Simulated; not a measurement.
Consider CuAu3.

Space group Pm-3m; the calculation finds a residual pressure of about 8 GPa at this fixed cell.

Input

```
crystal:
  lattice:
    - [3.98, 0.0, 0.0]
    - [0.0, 3.98, 0.0]
    - [0.0, 0.0, 3.98]
  atoms:
    - { symbol: Cu, position: [0.0, 0.0, 0.0] }
    - { symbol: Au, position: [0.0, 0.5, 0.5] }
    - { symbol: Au, position: [0.5, 0.0, 0.5] }
    - { symbol: Au, position: [0.5, 0.5, 0.0] }
basis:
  ecutwfc: 420
  fft_grid_basis: typed
kpoints:
  mp_grid: { grid: [8, 8, 8] }
hamiltonian:
  xc: pbe
  pseudopotentials: { kind: paw }
scf:
  occupations: { method: gaussian, width: 0.05 }
output:
  forces: true
  stress: true
  eigenvalues: true
  bader: true
  write_density: true
  volumetric_format: npy
  elf: true
```

Launched as:

```sh
dft run input.yaml --threads 1 --pin off --max-ram 2560MiB --backend cpu --events-out ev --progress --plain --runs-dir out
```

The picture shows the conventional cell (a = 3.98 Å, b = 3.98 Å, c = 3.98 Å, α = 90.00°, β = 90.00°, γ = 90.00°).

Level of theory: DFT PBE, scalar-relativistic, plane waves, PAW.

How does the converged density differ from a superposition of free atoms?

Answer. Au–Au (2.81 Å): Δρ is +0.04 e/Å³ at the midpoint. Au–Cu (2.81 Å): Δρ is +0.03 e/Å³ at the midpoint. Over the whole cell, outside the masked cores, the largest gain, 0.04 e/Å³, lies 1.6 Å from a gold nucleus and 2.2 Å from a copper one, and the largest loss lies at the edge of the masked core of Au. In all about 0.25 e an atom is rearranged against the free atoms.

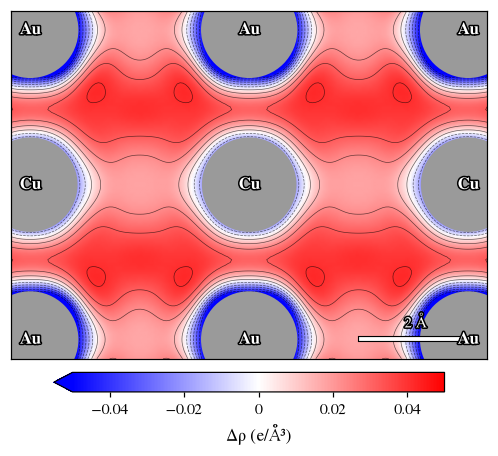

Computed deformation density: a map on the (101) plane of the conventional cell, with grey discs over the atomic cores.

Cores are masked to 0.9 Å (Cu) and 0.9 Å (Au).

The plotted fields are those of the smooth pseudo-waves, so they aren't physical inside the PAW spheres.

The run behind this (4 atoms in its input) took 40 s on one thread of Arm Neoverse N1, with a peak memory of 0.37 GiB. The host was shared with other jobs. The program was a development build.
